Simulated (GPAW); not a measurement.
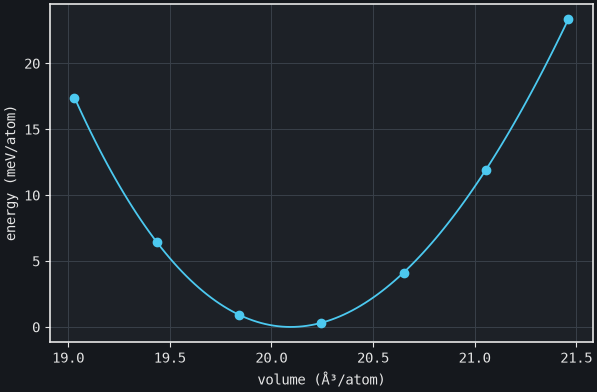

The picture above shows the energy against volume.

Method: PAW DFT in plane waves, on a grid or in atomic orbitals, no spin polarisation; energies at scaled volumes of the given cell, shape and fractions fixed, counted from the fit's minimum, third-order Birch-Murnaghan fit (GPAW 26.7.0). Level: LDA.

> For which of these solids was it computed?
A. InP, F-43m (No. 216)
B. SnTe, Fm-3m (No. 225)
C. AlP, F-43m (No. 216)

C, AlP: energy from 0.31 meV/atom to 23.34 meV/atom, V0 20.09 Å³/atom, B0 90.2 GPa. The others give: InP, energy from 0.00 meV/atom to 32.41 meV/atom, V0 24.64 Å³/atom, B0 72 GPa; SnTe, energy from 0.05 meV/atom to 40.61 meV/atom, V0 30.13 Å³/atom, B0 51.6 GPa.

Time and hardware: 3 timed runs behind this (LDA equation of state; inputs of 2 atoms) took 42 to 88 s of wall time each, on one thread of Arm Neoverse V1 or Intel Xeon Platinum 8488C (Sapphire Rapids). The hosts were shared with other jobs.
